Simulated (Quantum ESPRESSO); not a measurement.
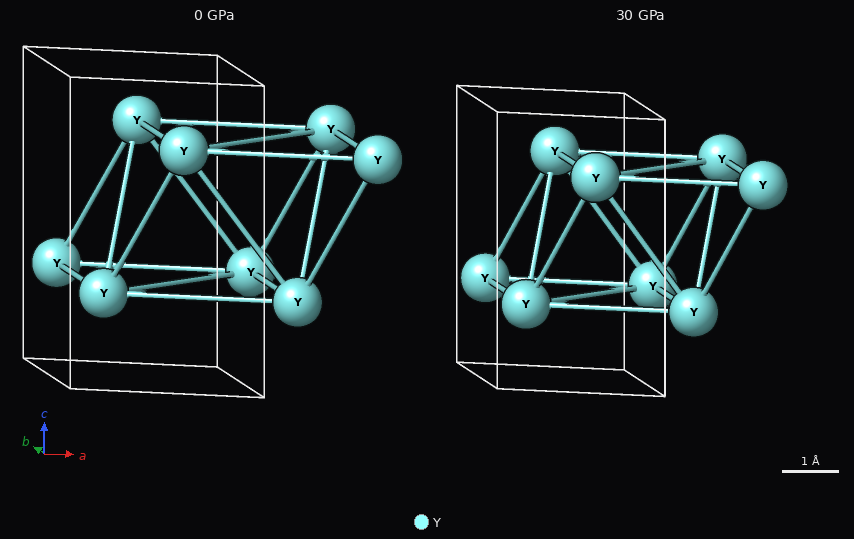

A crystal of Y (set up in P6_3/mmc), relaxed (cell and atoms) at several target pressures. The picture shows the first and the last member. Style: ball-and-stick. Shown: the cell of the calculation, repeated 2 × 2 × 1 with one cell outlined, slightly off an axis.

Computed with Quantum ESPRESSO 7.5: PBE, SSSP 1.3 efficiency PBE. Settings: plane-wave cutoff 857.2 eV; k-point mesh 8 × 8 × 5; occupations fermi-dirac; smearing width 0.05 eV; no spin polarisation.

```csv
pressure (GPa),volume (Å³/atom),a (Å),c (Å)
0,32.897,3.652,5.696
2,31.421,3.595,5.616
5,29.538,3.515,5.520
10,27.136,3.409,5.394
20,?,?,?
30,21.806,3.156,5.057
```

**Estimate the missing row from the others, and compare with the calculation.**

Murnaghan's form V = V₀(1 + B′P/B₀)^(−1/B′), with V₀ = 32.897 Å³ from the row at zero pressure, fits the other rows with B₀ = 39.9 GPa and B′ = 2.68 (largest miss 0.035 Å³). At 20 GPa it gives 32.897 × (1 + 2.68 × 20/39.9)^(−1/2.68) = 23.942 Å³ per atom. The calculation gives 23.953 Å³/atom (a = 3.264 Å, c = 5.192 Å). The estimate is 0.011 Å³/atom too low. From the first member to the last: Y–Y 3.652 → 3.156 Å, Y–Y 3.543 → 3.117 Å.

The whole series:

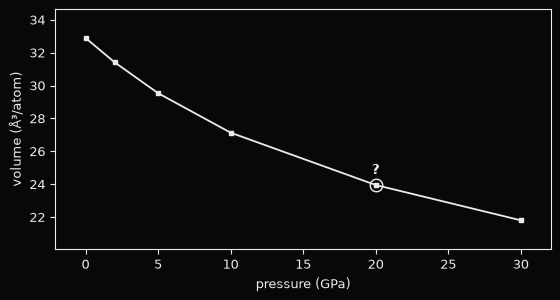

Whether another phase lies lower wasn't checked.

Run times: 6 timed runs behind this (PBE cell relaxation; inputs of 2 atoms) took 4.2 to 5.2 min of wall time each (median 4.7 min), on one thread of Arm Neoverse V1. Launch command: `OMP_NUM_THREADS=1 pw.x -in pw.in > pw.out`. The hosts were shared with other jobs, which can slow a run.
